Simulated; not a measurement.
SmS

Input

```
crystal:
  lattice:
    - [0.0, 2.94, 2.94]
    - [2.94, 0.0, 2.94]
    - [2.94, 2.94, 0.0]
  atoms:
    - { symbol: Sm, position: [0.5, 0.5, 0.5], spin: 5.0 }
    - { symbol: S, position: [0.0, 0.0, 0.0] }
hamiltonian:
  xc: { exchange: pbesol, correlation: pbesol, exx: { coeff: 0.25 } }
  pseudopotentials: { kind: paw }
magnetization:
  spin_polarized: true
kpoints:
  mp_grid: { grid: [4, 4, 4] }
scf:
  occupations: { method: fermi_dirac, width: 0.05 }
output:
  forces: true
  stress: true
  write_density: true
  write_potential: true
  elf: true
  volumetric_format: npy
relax:
  f_tol: 0.01
  max_steps: 40
  cell: { stress_tol: 0.05 }
```

Launched as:

```sh
dft run input.yaml --threads 2 --pin off --max-ram 5632MiB --backend cpu --events-out ev --progress --plain --runs-dir out
```

Below, planes, directions and counts refer to the conventional cell (a = 5.88 Å, b = 5.88 Å, c = 5.88 Å, α = 90.00°, β = 90.00°, γ = 90.00°).

The fields are those of the relaxed geometry.

Space group Fm-3m; the SCF solution may not be the lowest one; no Hubbard U on the f states and no spin–orbit coupling; spin-polarised.

Level of theory: Kohn-Sham DFT of a periodic cell, PBEsol0, built-in PAW.

Q: What will maps of the valence pseudo-density, electron localisation function and spin density show?

A: Sm–S (2.94 Å): the density is about 0.21 e/Å³ at the midpoint; the ELF peaks at about 0.85 in the valence shell of S, 0.8 Å from its nucleus, and drops to about 0.10 between the two atoms (no localised pair shows between them).
The spin density sits on Sm: +5.8 μB (×4) in one cell of 8 atoms, with smaller moments on S (up to −0.06 μB): parallel moments, as they must be, since the calculation's own cell holds one magnetic site. The cell of the calculation (2 atoms) carries 6.0 μB of net spin moment.

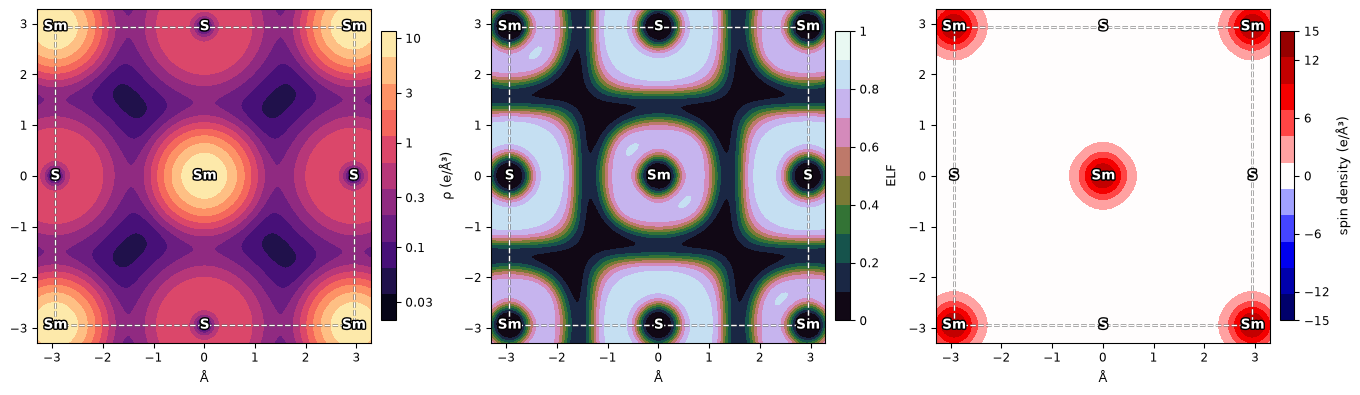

Computed valence pseudo-density, electron localisation function and spin density on the (001) plane of the conventional cell, in this order. 

In a PAW calculation such maps are meaningful between the atoms, not at the nuclei.

Run time: the PBEsol0 cell relaxation behind this (2 atoms in its input) needed 65 s of wall time on 2 threads of Arm Neoverse V1, with a peak memory of 0.71 GiB. The host was shared with other jobs. The program was a development build.
